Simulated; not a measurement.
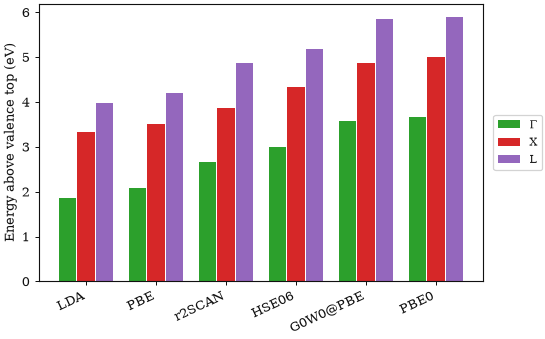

Lowest conduction level at each named k point, counted from the valence-band top at Γ, by several methods on one cell of antifluorite-type Na₂Se, space group Fm-3m, 3 atoms in the primitive cell, relaxed with r2SCAN; cubic a = 6.782 Å. All runs are without spin-orbit coupling and carry no moments.

**Does G0W0@PBE shift these levels rigidly from PBE?**

The shifts are +1.48 eV at Γ, +1.36 eV at X and +1.65 eV at L: a spread of 0.29 eV on a mean of 1.50 eV, so one shift describes them only roughly.

**How do the methods rank at Γ?**

From low to high: LDA 1.86, PBE 2.09, r2SCAN 2.67, HSE06 3.00, G0W0@PBE 3.57, PBE0 3.66 eV. Too close to rank are G0W0@PBE against PBE0.

**Do the methods agree on which of these conduction levels is lowest?**

Yes: all put it at Γ.

```
  method  program  Γ (eV)  X (eV)  L (eV)
     LDA  unnamed    1.86    3.34    3.97
     PBE  unnamed    2.09    3.50    4.19
  r2SCAN  unnamed    2.67    3.87    4.88
   HSE06  unnamed    3.00    4.34    5.19
G0W0@PBE  unnamed    3.57    4.86    5.84
    PBE0  unnamed    3.66    5.01    5.90
```

Settings. LDA: built-in PAW set, 6×6×6 k mesh, 420 eV cutoff, fixed occupations. PBE: built-in PAW set, 6×6×6 k mesh, 420 eV cutoff, Fermi-Dirac smearing of 0.02 eV. r2SCAN: built-in PAW set, 6×6×6 k mesh, 500 eV cutoff, fixed occupations. HSE06: built-in PAW set, 4×4×4 k mesh, 420 eV cutoff, fixed occupations. G0W0@PBE: PBE, built-in PAW set, 4×4×4 k mesh, 420 eV cutoff, fixed occupations, G0W0 with empty bands 232, screening cutoff 120 eV and frequency treatment contour deformation. PBE0: built-in PAW set, 4×4×4 k mesh, 420 eV cutoff, fixed occupations.

These are six of the 8 methods that were run on this cell. Spin-orbit coupling is left out, which matters for Se. LDA, r2SCAN, HSE06 and PBE0: the PAW data sets were made with another functional. LDA, GGA and most meta-GGA functionals understate gaps. HSE06 and PBE0: the k mesh is thin for exact exchange. G0W0@PBE: the k mesh is thin for GW. The GW values are at finite bands, cutoffs and mesh, short of the basis limit.

Timing: 6 timed runs behind this (inputs of 3 atoms) needed 2.1 to 80 s of wall time each (median 29 s), on 2 threads (processor not recorded). Among them: LDA single point, 2.1 s; PBE band structure, 3.8 s; r2SCAN single point, 5.7 s; PBE0 single point, 52 s; HSE06 single point, 53 s. Launch command: `dft run input.yaml --threads 2 --pin off --max-ram 2211MiB --backend cpu --events-out ev --progress --plain --runs-dir out`. This isn't a like-for-like benchmark. The program was a development build.
